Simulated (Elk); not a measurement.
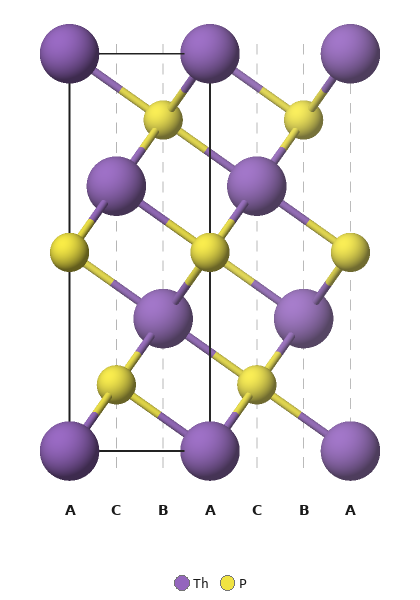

The picture looks along a close-packed row of the hexagonal mesh; [111] points upwards. The dashed lines mark the three columns A (0, 0), B (1/3, 2/3) and C (2/3, 1/3). The box is the hexagonal cell of the face-centred cubic lattice. The sequence starts with the first layer at or above the cell's origin.

ThP (space group Fm-3m, No. 225). Coordinates: a calculation's input that goes back to an entry of the Crystallography Open Database (an earlier step may have relaxed or displaced it).

> Read off the stacking sequence over one period.

Th(A) – P(C) – Th(B) – P(A) – Th(C) – P(B) (six layers in 10.09 Å).

> How are the P layers alone stacked?

P layers alone: CAB, the cubic close-packed type.

> Which positions between or in the P layers do the other atoms fill?

Th: three octahedral sites (per hexagonal cell).

Timing: a run of the calculation behind this (2 atoms in its input) needed 97 s of wall time on one thread of Arm Neoverse N1. Command: `OMP_NUM_THREADS=1 elk`. The host was shared, so the time is rough.
